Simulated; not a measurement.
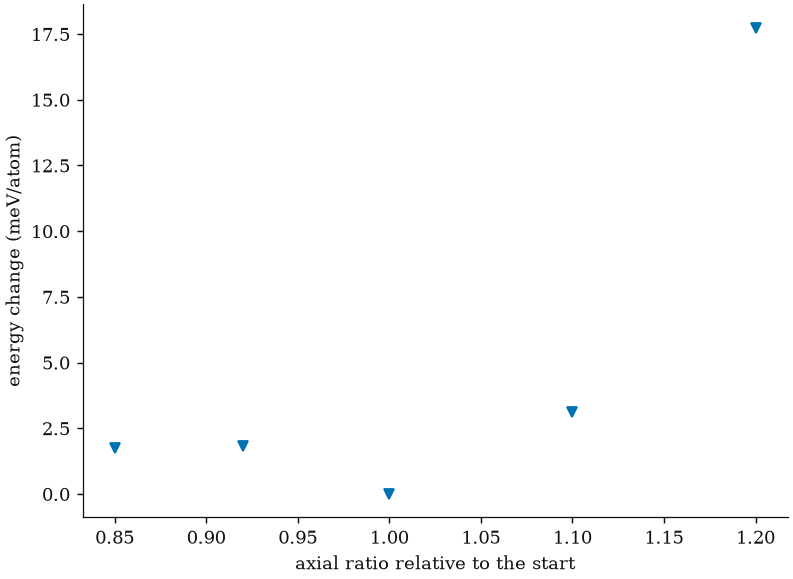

The plot gives the computed energy change against relative axial ratio.

How it was computed, with an electronic-structure code: deformation of a crystal at fixed volume, lengths along the axis scaled against those across it, fractional coordinates fixed, by plane-wave density functional theory with PAW datasets, free energies less that of the undisturbed cell; scalar-relativistic. Level: LDA, no spin polarisation.

For which of these solids was it computed?
A. In, I4/mmm (No. 139), 26.2 Å³/atom, path tetragonal
B. CsH, Pm-3m (No. 221), 27.8 Å³/atom, path trigonal
C. KI, Cmcm (No. 63), 46.4 Å³/atom, path axial

Answer. A, In: energy change from 0.00 meV/atom to 17.74 meV/atom. The others give: CsH, energy change from −10 meV/atom to 1160 meV/atom; KI, energy change from 0.00 meV/atom to 50.02 meV/atom.

For CsH, limits of the calculation: gap closes along the scan on a mesh chosen for the insulator; reference crystal is not relaxed.

For In, limits of the calculation: reference crystal is not relaxed; the atomic fractions, and in a volume scan the shape, are frozen while scaling, which makes layered, chain and framework solids too stiff.

For KI, limits of the calculation: reference crystal is not relaxed; the atomic fractions, and in a volume scan the shape, are frozen while scaling, which makes layered, chain and framework solids too stiff.

Run times: 21 of the runs behind this (LDA single point) took 1.7 to 19 s of wall time each (median 3.6 s), on one thread (processor not recorded). The program was a development build.
